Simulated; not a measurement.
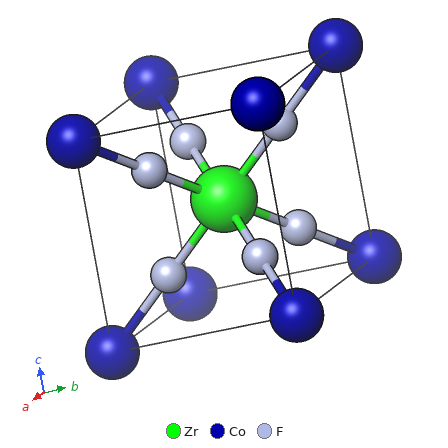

System: ZrCoF₆, space group Fm-3m (No. 225). The picture shows the cell.

The given structure:
```xyz
8
Lattice="0.0000 3.9945 3.9945 3.9945 0.0000 3.9945 3.9945 3.9945 0.0000" Properties=species:S:1:pos:R:3 pbc="T T T"
Zr    3.9945    3.9945    3.9945
Co    0.0000    0.0000    0.0000
F     2.0132    3.9945    3.9945
F     3.9945    2.0132    3.9945
F     5.9758    3.9945    3.9945
F     3.9945    5.9758    3.9945
F     3.9945    3.9945    2.0132
F     3.9945    3.9945    5.9758
```

Calculation: several magnetic starts of one crystal ranked at fixed atoms, signs over the magnetic atoms (u up, d down); plane-wave DFT of a periodic cell, U on orthogonalised atomic d orbitals. Level: PBE. Hubbard U_eff: Co 4 eV.

cell charge 0 e; exact exchange fraction 0; dispersion correction none; potentials PAW default; wave cutoff 420 eV; k mesh 8x8x8; k shift none; occupation rule Gaussian; occupation width 0.05 eV.

What does the calculation give for the energy above the lowest of each magnetic start? The cases: non-magnetic; ferromagnetic.

Among these starts the lowest is ferromagnetic; non-magnetic is 342 meV/atom higher. The largest site moment, in μB, is 0.000 for non-magnetic and 2.625 for ferromagnetic. The final order is non-magnetic for non-magnetic and ferromagnetic for ferromagnetic.

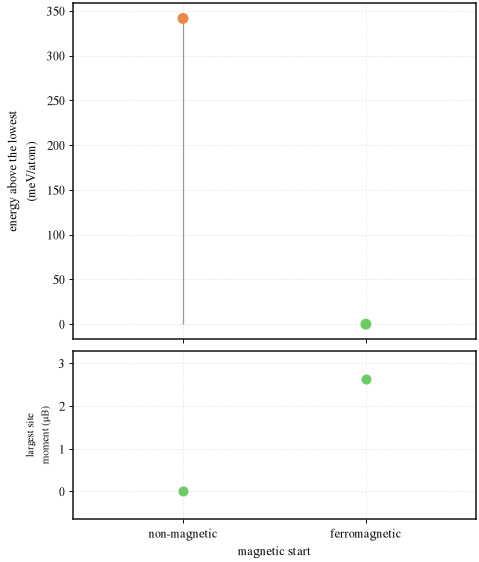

Caveats: filled bands differ between k-points; the state may not be the lowest.

Of two timed runs behind this (PBE+U single point; inputs of 8 atoms), the shorter needed 6.5 s of wall time and the longer 3.4 min, on 2 threads of AMD EPYC 7R43 (Zen 3). Launch command: `dft run input.yaml --threads 2 --pin off --max-ram 5120MiB --backend cpu --events-out ev --progress --plain --runs-dir out`. The hosts were shared, so the times are rough. The program was a development build.
